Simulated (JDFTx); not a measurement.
Rh: single-point calculation at one volume of an equation of state

System: Rh (1 atom in the cell).
Method: Kohn-Sham DFT of a periodic cell, r2SCAN, SG15-PBE-1.2, no spin polarisation (JDFTx 1.7.0 (patched build)).

The structure derives from an entry of the Crystallography Open Database. It belongs to a series of runs on one base structure; here: volume scaled by 0.98.

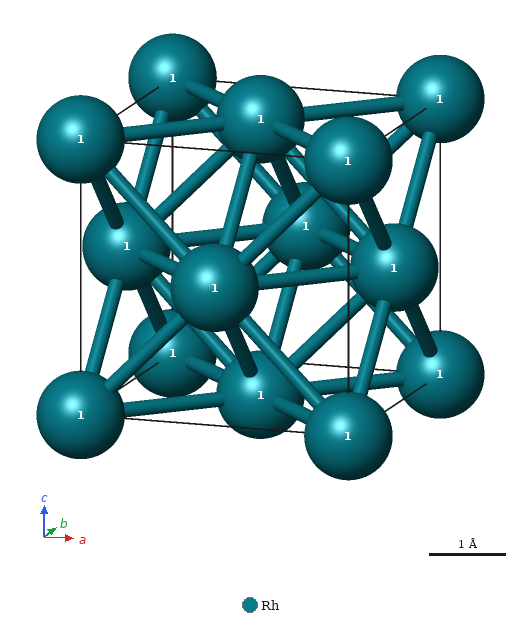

*The structure as given in the input (ball-and-stick view of the cell 4 times as large as that of the calculation, set on its symmetry axes, seen slightly off an axis; atoms are numbered from 1 in the order of the input).*

Near neighbours in the crystal (not all of them lie inside the picture): Rh has 12 Rh at 2.67 Å.

Key numbers:

```tsv
quantity	value
outcome	converged
space group (tolerance 0.01 Å)	Fm-3m (225)
electrons treated	17
free energy	−2953.6287 eV
Fermi energy	23.857 eV
gap on the k-point mesh	none (metallic)
pressure	4.92 GPa
largest force (length of the vector)	under 0.001 eV/Å
hardware	1 thread of Intel Xeon (Sapphire Rapids), 16 GiB of memory available, shared host
wall time	1.8 min
peak memory	0.08 GiB
```

Remarks:

Points of doubt noted for this run: metagga forces on grid.

Input file:
```
include Rh.lattice
coords-type Lattice
include Rh.ionpos

ion-species pseudo/Rh.upf
elec-cutoff 40
elec-ex-corr mgga-x-r2scan mgga-c-r2scan
kpoint-folding 12 12 12
elec-smearing Fermi 0.0018374661
elec-n-bands 14
electronic-SCF nIterations 100 energyDiffThreshold 1e-09
electronic-minimize nIterations 30 energyDiffThreshold 1e-7
forces-output-coords Cartesian

dump-name run.$VAR
dump End Ecomponents EigStats BandEigs Kpoints Forces Stress ElecDensity KEdensity
```

File Rh.lattice:
```
lattice \
    0.0000000000     3.5623460895     3.5623460895 \
    3.5623460895     0.0000000000     3.5623460895 \
    3.5623460895     3.5623460895     0.0000000000
```

File Rh.ionpos:
```
ion Rh     0.0000000000     0.0000000000     0.0000000000 1
```

Command:
```bash
jdftx -c 1 -i Rh.in -o Rh.out
```

What the program printed:
```
*************** JDFTx 1.7.0 (patched build) ***************

Input parsed successfully to the following command list (including defaults):
[... the input with its defaults ...]

---------- Setting up symmetries ----------

Found 48 point-group symmetries of the bravais lattice
Found 48 space-group symmetries with basis
Applied RMS atom displacement 0 bohrs to make symmetries exact.

---------- Initializing the Grid ----------
R =
[            0      3.56235      3.56235  ]
[      3.56235            0      3.56235  ]
[      3.56235      3.56235            0  ]
unit cell volume = 90.4145
G =
[  -0.881889   0.881889   0.881889  ]
[   0.881889  -0.881889   0.881889  ]
[   0.881889   0.881889  -0.881889  ]
Minimum fftbox size, Smin = [  32  32  32  ]
Chosen fftbox size, S = [  32  32  32  ]

---------- Exchange Correlation functional ----------
Initialized LibXC exchange functional 'Re-regularized SCAN exchange by Furness et al'
Initialized LibXC correlation functional 'Re-regularized SCAN correlation by Furness et al'

---------- Setting up pseudopotentials ----------
Width of ionic core gaussian charges (only for fluid interactions / plotting) set to 0

Reading pseudopotential file 'pseudo/Rh.upf':
  'Rh' pseudopotential, 'PBE' functional
  Generated using ONCVPSP code by D. R. Hamann
  17 valence electrons, 0 orbitals, 6 projectors, 602 radial grid points, with lMax = 2
  Core radius for overlap checks: 2.30 bohrs.

Initialized 1 species with 1 total atoms.

Folded 1 k-points by 12x12x12 to 1728 k-points.

---------- Setting up k-points, bands, fillings ----------
Reduced to 72 k-points under symmetry.
Computing the number of bands and number of electrons
Calculating initial fillings.
nElectrons:  17.000000   nBands: 14   nStates: 72

----- Setting up reduced wavefunction bases (one per k-point) -----
average nbasis = 1092.568 , ideal nbasis = 1092.502

---------- Setting up ewald sum ----------
Optimum gaussian width for ewald sums = 1.816094 bohr.
Real space sum over 2197 unit cells with max indices [  6  6  6  ]
Reciprocal space sum over 2197 terms with max indices [  6  6  6  ]

---------- Allocating electronic variables ----------
Initializing wave functions:  (No orbitals for LCAO)  bandwidth-limited random numbers

Setting the auxilliary hamiltonian equal to the subspace hamiltonian.

-------- Electronic minimization -----------
Will mix electronic and kinetic density at each iteration.
	FillingsUpdate:  mu: +1.725110320  nElectrons: 17.000000
	FillingsUpdate:  mu: -0.622897969  nElectrons: 17.000000
SCF: Cycle:  0   F: -103.873429765705851   dF: -2.540e+01   |Residual|: 1.203e+01   |deigs|: 2.123e+00
	FillingsUpdate:  mu: +0.027776241  nElectrons: 17.000000
SCF: Cycle:  1   F: -104.586446242996189   dF: -7.130e-01   |Residual|: 8.311e+00   |deigs|: 8.714e-01
	FillingsUpdate:  mu: +1.590733904  nElectrons: 17.000000
SCF: Cycle:  2   F: -103.455247216383185   dF: +1.131e+00   |Residual|: 1.171e+01   |deigs|: 1.673e+00
	FillingsUpdate:  mu: +0.954585170  nElectrons: 17.000000
SCF: Cycle:  3   F: -108.408967649987389   dF: -4.954e+00   |Residual|: 2.882e+00   |deigs|: 7.712e-01
	FillingsUpdate:  mu: +0.953899039  nElectrons: 17.000000
SCF: Cycle:  4   F: -108.452365181245057   dF: -4.340e-02   |Residual|: 2.730e+00   |deigs|: 1.305e-03
	FillingsUpdate:  mu: +0.982703396  nElectrons: 17.000000
SCF: Cycle:  5   F: -108.391671921282921   dF: +6.069e-02   |Residual|: 2.913e+00   |deigs|: 2.915e-02
	FillingsUpdate:  mu: +0.539943224  nElectrons: 17.000000
SCF: Cycle:  6   F: -107.023269510730543   dF: +1.368e+00   |Residual|: 7.634e+00   |deigs|: 4.972e-01
	FillingsUpdate:  mu: +0.525448350  nElectrons: 17.000000
SCF: Cycle:  7   F: -106.735004541946140   dF: +2.883e-01   |Residual|: 8.867e+00   |deigs|: 1.993e-02
	FillingsUpdate:  mu: +0.731080051  nElectrons: 17.000000
SCF: Cycle:  8   F: -108.117611443300646   dF: -1.383e+00   |Residual|: 4.101e+00   |deigs|: 2.208e-01
	FillingsUpdate:  mu: +0.817273942  nElectrons: 17.000000
SCF: Cycle:  9   F: -108.446207079015636   dF: -3.286e-01   |Residual|: 2.000e+00   |deigs|: 9.685e-02
	FillingsUpdate:  mu: +0.831701268  nElectrons: 17.000000
SCF: Cycle: 10   F: -108.488940524282782   dF: -4.273e-02   |Residual|: 1.416e+00   |deigs|: 1.931e-02
	FillingsUpdate:  mu: +0.850219142  nElectrons: 17.000000
SCF: Cycle: 11   F: -108.520956146564828   dF: -3.202e-02   |Residual|: 1.007e+00   |deigs|: 2.185e-02
	FillingsUpdate:  mu: +0.852000316  nElectrons: 17.000000
SCF: Cycle: 12   F: -108.525795381893758   dF: -4.839e-03   |Residual|: 9.202e-01   |deigs|: 3.074e-03
	FillingsUpdate:  mu: +0.876470583  nElectrons: 17.000000
SCF: Cycle: 13   F: -108.543685444665570   dF: -1.789e-02   |Residual|: 1.383e-01   |deigs|: 3.201e-02
	FillingsUpdate:  mu: +0.879624881  nElectrons: 17.000000
SCF: Cycle: 14   F: -108.543785451991880   dF: -1.000e-04   |Residual|: 2.084e-02   |deigs|: 4.171e-03
	FillingsUpdate:  mu: +0.879163375  nElectrons: 17.000000
SCF: Cycle: 15   F: -108.543803772942979   dF: -1.832e-05   |Residual|: 1.300e-02   |deigs|: 4.911e-04
	FillingsUpdate:  mu: +0.877235569  nElectrons: 17.000000
SCF: Cycle: 16   F: -108.543849938508814   dF: -4.617e-05   |Residual|: 2.327e-02   |deigs|: 2.414e-03
	FillingsUpdate:  mu: +0.877195601  nElectrons: 17.000000
SCF: Cycle: 17   F: -108.543850705654847   dF: -7.671e-07   |Residual|: 1.590e-02   |deigs|: 4.354e-04
	FillingsUpdate:  mu: +0.876695930  nElectrons: 17.000000
SCF: Cycle: 18   F: -108.543851899575770   dF: -1.194e-06   |Residual|: 5.243e-03   |deigs|: 4.682e-04
	FillingsUpdate:  mu: +0.876742644  nElectrons: 17.000000
SCF: Cycle: 19   F: -108.543852168199308   dF: -2.686e-07   |Residual|: 1.571e-03   |deigs|: 8.961e-05
	FillingsUpdate:  mu: +0.876729011  nElectrons: 17.000000
SCF: Cycle: 20   F: -108.543852210445749   dF: -4.225e-08   |Residual|: 1.492e-04   |deigs|: 2.236e-05
	FillingsUpdate:  mu: +0.876727477  nElectrons: 17.000000
SCF: Cycle: 21   F: -108.543852216339687   dF: -5.894e-09   |Residual|: 1.298e-04   |deigs|: 3.135e-06
	FillingsUpdate:  mu: +0.876734019  nElectrons: 17.000000
SCF: Cycle: 22   F: -108.543852217558282   dF: -1.219e-09   |Residual|: 2.830e-04   |deigs|: 1.192e-05
	FillingsUpdate:  mu: +0.876729182  nElectrons: 17.000000
SCF: Cycle: 23   F: -108.543852218937758   dF: -1.379e-09   |Residual|: 5.336e-05   |deigs|: 7.485e-06
	FillingsUpdate:  mu: +0.876729552  nElectrons: 17.000000
SCF: Cycle: 24   F: -108.543852219042833   dF: -1.051e-10   |Residual|: 5.416e-05   |deigs|: 3.431e-07
	FillingsUpdate:  mu: +0.876729542  nElectrons: 17.000000
SCF: Cycle: 25   F: -108.543852219083576   dF: -4.074e-11   |Residual|: 3.312e-05   |deigs|: 4.296e-07
SCF: Converged (|Delta E|<1.000000e-09 for 2 iters).

Setting wave functions to eigenvectors of Hamiltonian

# Stress tensor in Cartesian coordinates [Eh/a0^3]:
[ -0.000167081            0            0  ]
[            0 -0.000167081            0  ]
[            0            0 -0.000167081  ]

# Ionic positions in lattice coordinates:
ion Rh   0.000000000000000   0.000000000000000   0.000000000000000 1

# Forces in Cartesian coordinates:
force Rh   0.000000000000000   0.000000000000000  -0.000000000000000 1

# Energy components:
   Eewald =      -92.9882376760354958
       EH =       16.7549322668924319
     Eloc =      -56.3516805917013173
      Enl =        0.1465644057050138
      Exc =      -11.0030645146467752
       KE =       34.8979207203100330
-------------------------------------
     Etot =     -108.5435653894761288
       TS =        0.0002868296074490
-------------------------------------
        F =     -108.5438522190835755

IonicMinimize: Iter:   0  F: -108.543852219083576  |grad|_K:  0.000e+00
IonicMinimize: Converged (|grad|_K<1.000000e-04).

Dumping 'run.eigStats' ...
	eMin: -2.128421 at state 0 ( [ +0.000000 +0.000000 +0.000000 ] spin 0 )
	HOMO: +0.874117 at state 38 ( [ +0.000000 +0.333333 -0.333333 ] spin 0 )
	mu  : +0.876730
	LUMO: +0.877357 at state 20 ( [ +0.000000 +0.166667 +0.333333 ] spin 0 )
	eMax: +1.889394 at state 71 ( [ +0.250000 +0.500000 -0.250000 ] spin 0 )
	HOMO-LUMO gap: +0.003240
	Optical gap  : +0.006244 at state 20 ( [ +0.000000 +0.166667 +0.333333 ] spin 0 )
Done!
```
